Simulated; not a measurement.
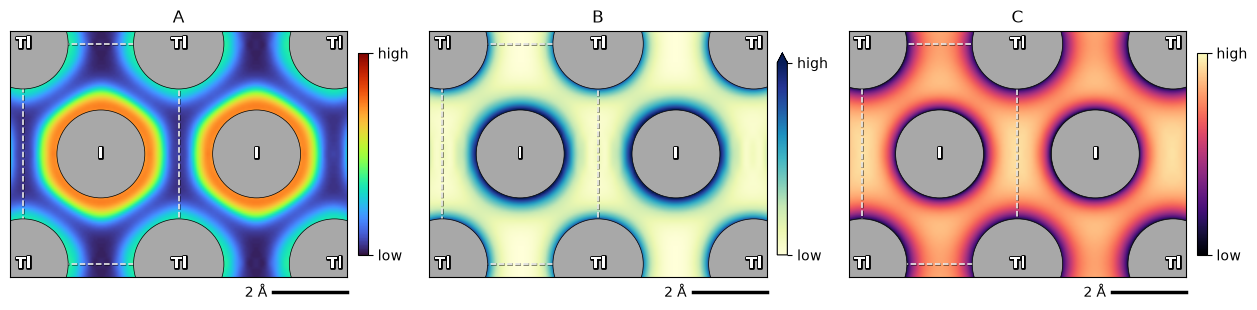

TlI: 3 fields on the (101̄) plane of the conventional cell, with unlabelled colour scales. Grey discs cover the atomic cores.

Space group Pm-3m; computed pressure about −2 GPa in this cell.

Theory: DFT, LDA, PAW with the program's default frozen-core files, scalar-relativistic.

```cif
data_structure
_symmetry_space_group_name_H-M 'P 1'
_symmetry_Int_Tables_number 1
_cell_length_a 4.1980
_cell_length_b 4.1980
_cell_length_c 4.1980
_cell_angle_alpha 90.000
_cell_angle_beta 90.000
_cell_angle_gamma 90.000
_cell_volume 73.98
loop_
_atom_site_label
_atom_site_type_symbol
_atom_site_fract_x
_atom_site_fract_y
_atom_site_fract_z
_atom_site_occupancy
Tl1 Tl 0.00000 0.00000 0.00000 1
I1 I 0.50000 0.50000 0.50000 1
```

> Which field does each panel show? The fields are: electron localisation function, electrostatic potential energy of an electron and valence pseudo-density.

Panel A: electron localisation function. Panel B: valence pseudo-density. Panel C: electrostatic potential energy of an electron (low next to the atoms, rising into the space between them). From the grid: Tl–I (3.64 Å): the density is about 0.09 e/Å³ at the midpoint; the ELF peaks at about 0.75 in the valence shell of I, 1.3 Å from its nucleus, and drops to about 0.10 between the two atoms.

Timing: the run behind this (2 atoms in its input) took 13 s on one thread of Arm Neoverse V2, with a peak memory of 0.38 GiB. Command: `dft run input.yaml --threads 1 --pin off --max-ram 3072MiB --backend cpu --events-out ev --progress --plain --runs-dir out`. The host was shared, and the program was a development build.
